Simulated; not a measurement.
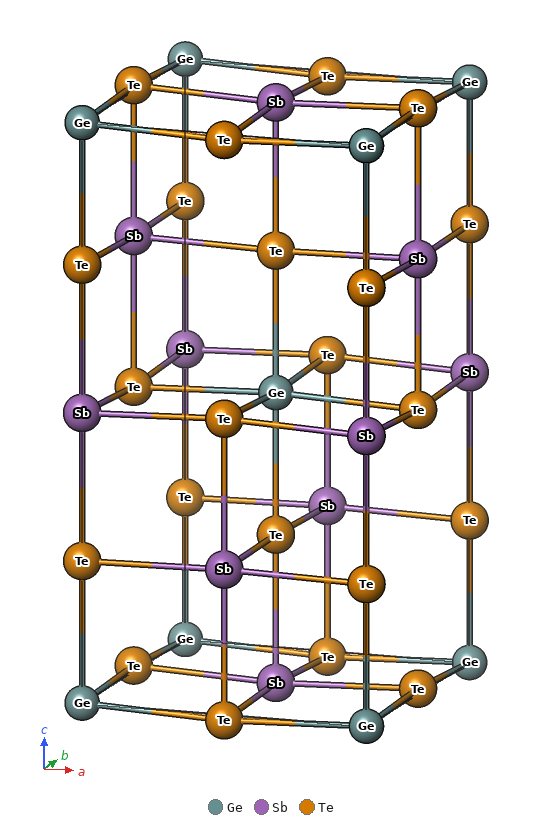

A ball-and-stick rendering, viewed slightly off an axis. The conventional unit cell is drawn as a box.

Chemical formula GeSb₂Te₄. Its lattice is body-centred tetragonal, its space group I-4m2 (No. 119). Cell content 2 Ge, 4 Sb, 8 Te; Z = 2. The coordination shell of Ge holds six Te in an octahedral arrangement. About every Sb there are six Te in an octahedral arrangement. Te takes two kinds of site: 4f with three Sb and two Ge in a square pyramidal arrangement; 4e with three Sb and one Ge in a square planar arrangement. The bonds build a three-dimensional framework.

The initial geometry was a structure listed in the Materials Project. It was relaxed at fixed volume with DFT PBEsol, scalar-relativistic, plane waves, PAW.

Cost: the PBEsol fixed-volume relaxation behind this (7 atoms in its input) took 3.6 min of wall time on 2 threads of AMD EPYC 7R43 (Zen 3), with a peak memory of 0.98 GiB. The host was shared with other jobs. The program was a development build.
